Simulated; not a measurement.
**HfO2: density, localisation and related maps**

```
Hf O
1.0
     4.83820    0.00000    0.00000
     0.00000    4.83820    0.00000
     0.00000    0.00000    3.22035
Hf O
2 4
Direct
  0.50000 0.00000 0.74853
  0.00000 0.50000 0.25147
  0.69492 0.80508 0.27329
  0.80508 0.30508 0.72671
  0.19492 0.69492 0.72671
  0.30508 0.19492 0.27329
```

Space group P-42₁m; a cell that goes back to a database of computed crystals (as listed there, or changed since), not necessarily the ambient phase; not relaxed (largest force 0.8 eV/Å).

All numbers below come from DFT r2SCAN, scalar-relativistic, plane waves, PAW.

The density is the valence pseudo-density of a PAW calculation; it isn't the true density close to the nuclei.

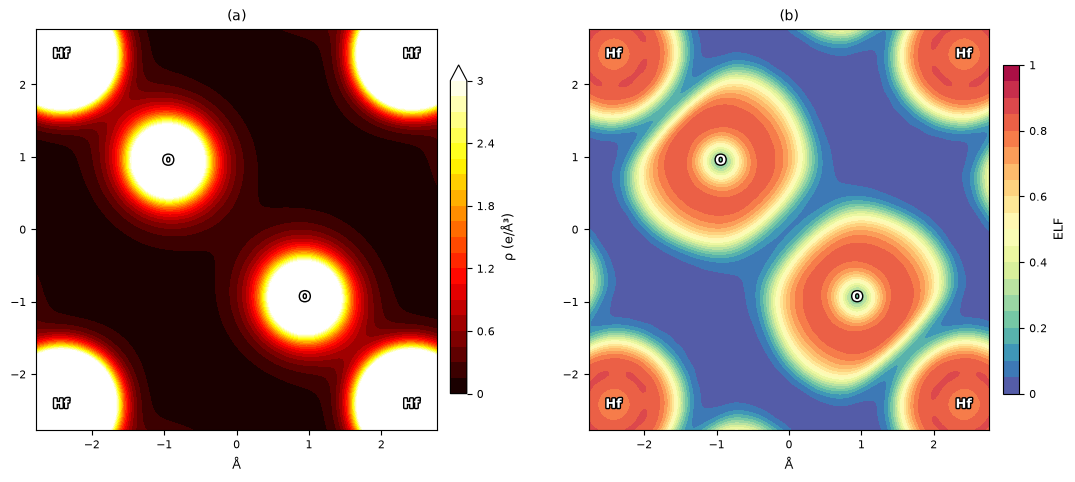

Figure 1. (a) valence pseudo-density; (b) electron localisation function on the (001) plane of the conventional cell.

Read the bonding off the picture.

The section cuts through Hf and O sites. Hf–O (2.09 Å): ρ is about 0.74 e/Å³ halfway; the ELF peaks at about 0.85 in the valence shell of O, 0.6 Å from its nucleus, and drops to about 0.15 between the two atoms: no localised pair shows between them. Between the atoms the lowest density in this plane is 0.03 e/Å³. The features right at Hf lie inside the PAW spheres, where the map follows smoothed inner orbitals and isn't to be read closely.

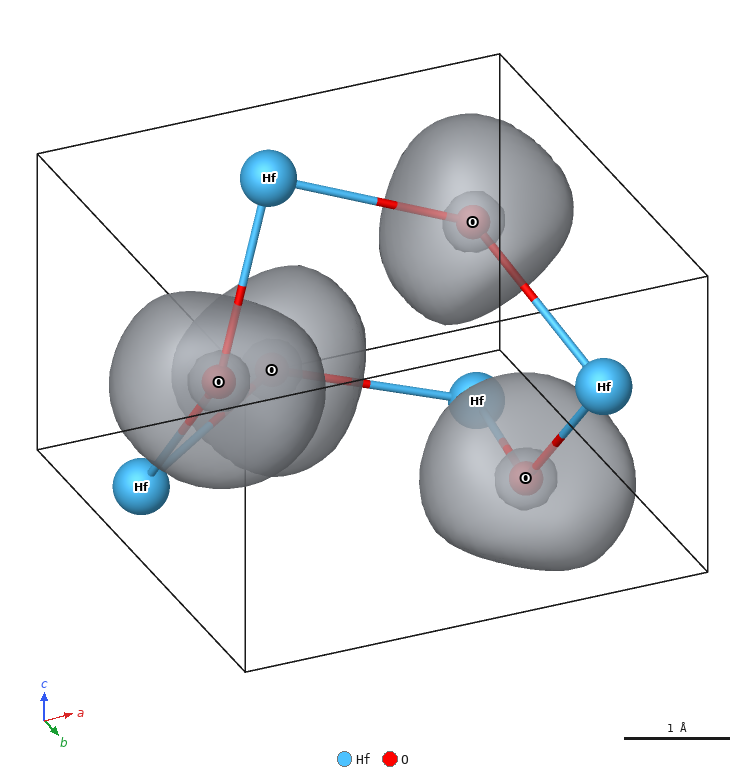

Figure 2. Isosurface of the ELF at 0.6 (grey), seen at an oblique angle. Core shells and regions of very low density are left out. Sticks mark near contacts.

Where are the electrons localised?

The surface consists of four regions wrapped around O (the valence shell of each), counted in one cell of 6 atoms. Any copies at cell faces, edges or corners count once. Along the contacts the grid gives the following. Hf–O (2.03 Å): the ELF peaks at about 0.80 in the valence shell of O, 0.6 Å from its nucleus, and drops to about 0.20 between the two atoms: no localised pair shows between them.

Metal or insulator at this level of theory?

It is gapped, with a Kohn–Sham gap of 4.6 eV at the computed k-points (the band edges may lie off the mesh, which would make the gap smaller).

Time and hardware: the r2SCAN single point behind this (6 atoms in its input) took 10 s (wall time) on 2 threads of Intel Xeon 6975P-C (Granite Rapids), with a peak memory of 0.59 GiB. Launch command: `dft run input.yaml --threads 2 --pin off --max-ram 5120MiB --backend cpu --events-out ev --progress --plain --runs-dir out`. The host was shared, and the program was a development build.
